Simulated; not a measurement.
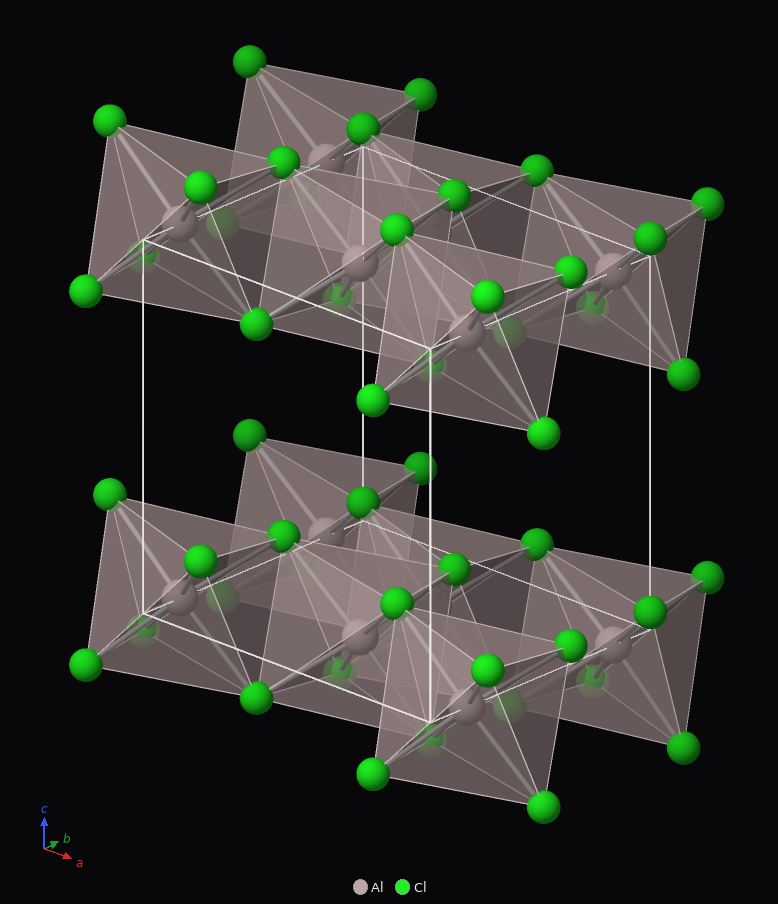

A polyhedral rendering, viewed slightly off an axis. Lines trace the edges of the conventional unit cell. Some atoms of the next cells are drawn as well. Cell: a = 6.029 Å, b = 10.442 Å, c = 7.062 Å, α = 90.00°, β = 105.87°, γ = 90.00°.

What can be read from this drawing?

The structure is one of AlCl3. The atoms follow space group C2/m (No. 12); the Bravais lattice is base-centred monoclinic. Cell content 4 Al, 12 Cl; Z = 4. The polyhedra are AlCl6 octahedra; they share edges. Each Al has six Cl in a distorted octahedral arrangement at about 2.3 Å. Each Cl has two Al in a bent arrangement at about 2.3 Å. The contacts within bonding distance build AlCl3 layers parallel to (001).

Origin of the cell: a structure listed in the Materials Project. Earlier steps of the study, as a rule a relaxation of our own, may have changed the cell and positions, so they can lie some per cent off the listed ones. It was run through an electronic-structure code as a DFT input.

A run of the calculation behind this (8 atoms in its input) took 15 s on 4 threads of Intel Xeon Platinum 8488C (Sapphire Rapids), with a peak memory of 0.7 GiB. The host was shared, and the program was a development build.
